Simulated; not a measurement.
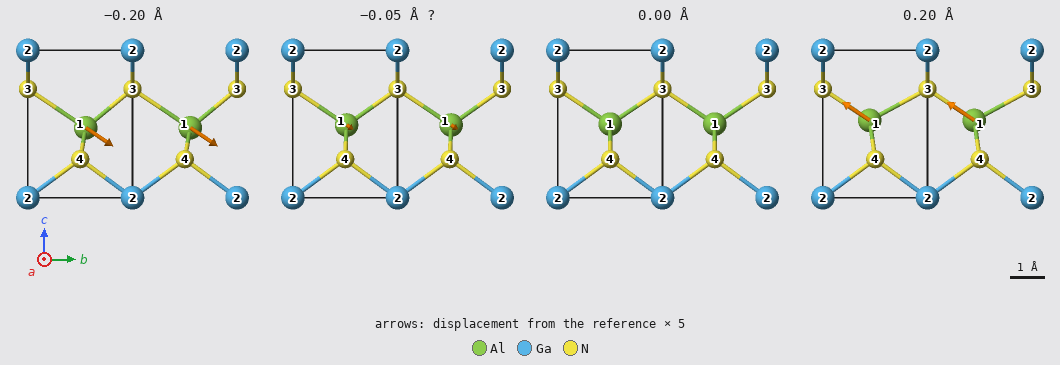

A scan of a crystal of AlGaN2 (P-4m2): the whole Al sublattice is shifted rigidly, towards the nearest copy of atom 3 (N) at 1.891 Å, all else fixed. Style: ball-and-stick. Shown: the cell of the calculation, repeated 2 × 2 × 1 with one cell outlined, along the a axis. Orange arrows: displacements from the reference.

Method: DFT r2SCAN, scalar-relativistic, plane waves, PAW. Settings: plane-wave cutoff 500 eV; k-point mesh 8 × 8 × 6; occupations cold; smearing width 0.2 eV; no spin polarisation. Energies (free energies at the smearing named) are counted from the cell as listed in its source, which wasn't relaxed.

```json
{"displacement (Å)": "−0.200", "energy change (meV/cell)": "305"}
{"displacement (Å)": "−0.150", "energy change (meV/cell)": "181"}
{"displacement (Å)": "−0.100", "energy change (meV/cell)": "85"}
{"displacement (Å)": "−0.050", "energy change (meV/cell)": "?"}
{"displacement (Å)": "0.000", "energy change (meV/cell)": "0"}
{"displacement (Å)": "0.050", "energy change (meV/cell)": "25"}
{"displacement (Å)": "0.100", "energy change (meV/cell)": "108"}
{"displacement (Å)": "0.150", "energy change (meV/cell)": "258"}
{"displacement (Å)": "0.175", "energy change (meV/cell)": "363"}
{"displacement (Å)": "0.200", "energy change (meV/cell)": "491"}
```

Question: Estimate the missing energy from the other rows, and compare with the calculation.

Answer: A straight line between the two neighbours gives 42 meV/cell. A cubic through the four nearest rows (−0.150, −0.100, 0.000, 0.050) gives, with Lagrange weights, (−0.1667)(181) + (0.6667)(85) + (0.6667)(0) + (−0.1667)(25) = 22 meV/cell. The calculation gives 23 meV/cell, so the cubic is 1 meV/cell too low and the straight line 19 meV/cell too high, as the curve bends upwards here.

The whole profile:

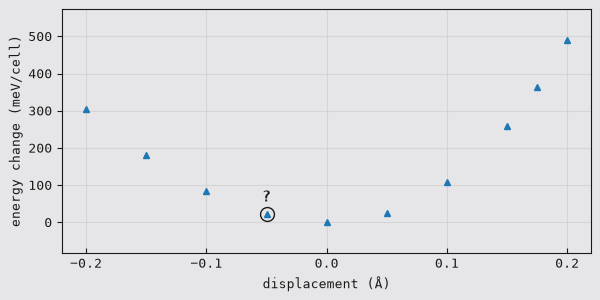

Cost: 10 of the runs behind this (r2SCAN single point; inputs of 4 atoms) took 13 to 31 s of wall time each (median 21 s), on one thread of Intel Xeon Platinum 8375C (Ice Lake). Launch command: `dft run input.yaml --threads 1 --pin off --max-ram 2560MiB --backend cpu --events-out ev --progress --plain --runs-dir out`. The hosts were shared with other jobs. The program was a development build.
